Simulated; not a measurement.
```xyz
8
Lattice="5.6639 0.0000 0.0000 0.0000 0.0000 -5.6639 0.0000 5.6639 0.0000" Properties=species:S:1:pos:R:3 pbc="T T T"
Be    2.8320    0.0000   -2.8320
Be    0.0000    2.8320   -2.8320
Be    0.0000    0.0000    0.0000
Be    2.8320    2.8320    0.0000
Te    4.2480    1.4160   -4.2480
Te    1.4160    4.2480   -4.2480
Te    1.4160    1.4160   -1.4160
Te    4.2480    4.2480   -1.4160
```

Space group F-43m; a structure taken from a database or generated by program, which may or may not match a known phase.

All numbers below come from DFT HSE06, scalar-relativistic, plane waves, PAW.

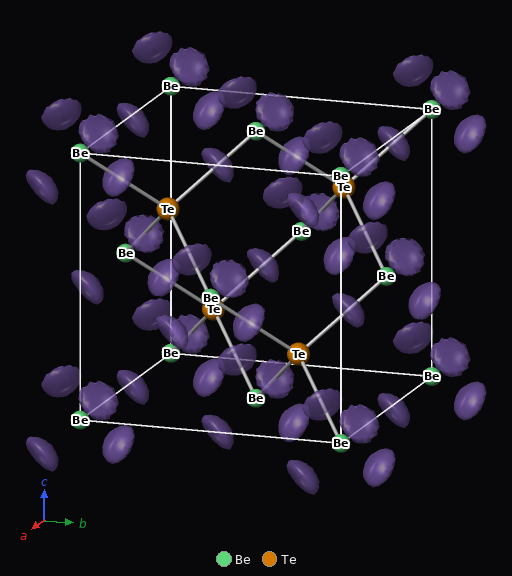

BeTe. Isosurface of the electron localisation function at 0.85 (purple), seen slightly off an axis. Only the valence region is drawn (cores and ρ < 0.01 e/Å³ removed). Sticks mark near contacts.

Core electrons are frozen (PAW), and the valence fields are smoothed inside the atomic spheres.

### Where are the electrons localised?

The surface consists of 16 regions between bonded Be–Te atoms (shared pairs), counted in one cell of 8 atoms. Any copies at cell faces, edges or corners count once. Profiles from the grid: Be–Te (2.45 Å): the ELF peaks at about 0.90 between the atoms; localised, covalent bonding.

### Metal or insulator at this level of theory?

It is gapped, with a Kohn–Sham gap of 2.7 eV at the computed k-points (the band edges may lie off the mesh, which would make the gap smaller).

Timing: a run of the HSE06 single point behind this (2 atoms in its input) took 4.1 min on one thread of Arm Neoverse V2, with a peak memory of 1.2 GiB. Launch command: `dft run input.yaml --threads 1 --pin off --max-ram 2560MiB --backend cpu --events-out ev --progress --plain --runs-dir out`. The host was shared, and the program was a development build.
